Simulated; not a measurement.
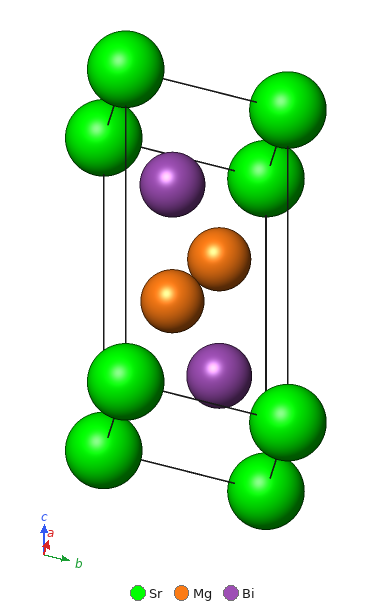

We look at a spheres-only model of the crystal from a general direction. The wireframe shows the conventional unit cell.

Edges and angles: a = 4.853 Å, b = 4.853 Å, c = 8.025 Å, α = 90.00°, β = 90.00°, γ = 120.00°.

> Determine the stoichiometry.

SrMg₂Bi₂. The cell holds 1 Sr, 2 Mg, 2 Bi, counting shared atoms by their share.

> State the space group and its number.

P-3m1 (No. 164), with Sr on 1a, Mg on 2d and Bi on 2d.

> Identify the structure type.

CaAl₂Si₂ type.

The cell started as a structure listed in the Materials Project. Earlier steps of the study may have refined or changed the cell and positions. It was run through an electronic-structure code as a DFT input.

Cost: the PBE single point behind this (10 atoms in its input) took 42 s (wall time) on 2 threads of Arm Neoverse V2, with a peak memory of 1.1 GiB. The host was shared, so the time is rough. The program was a development build.
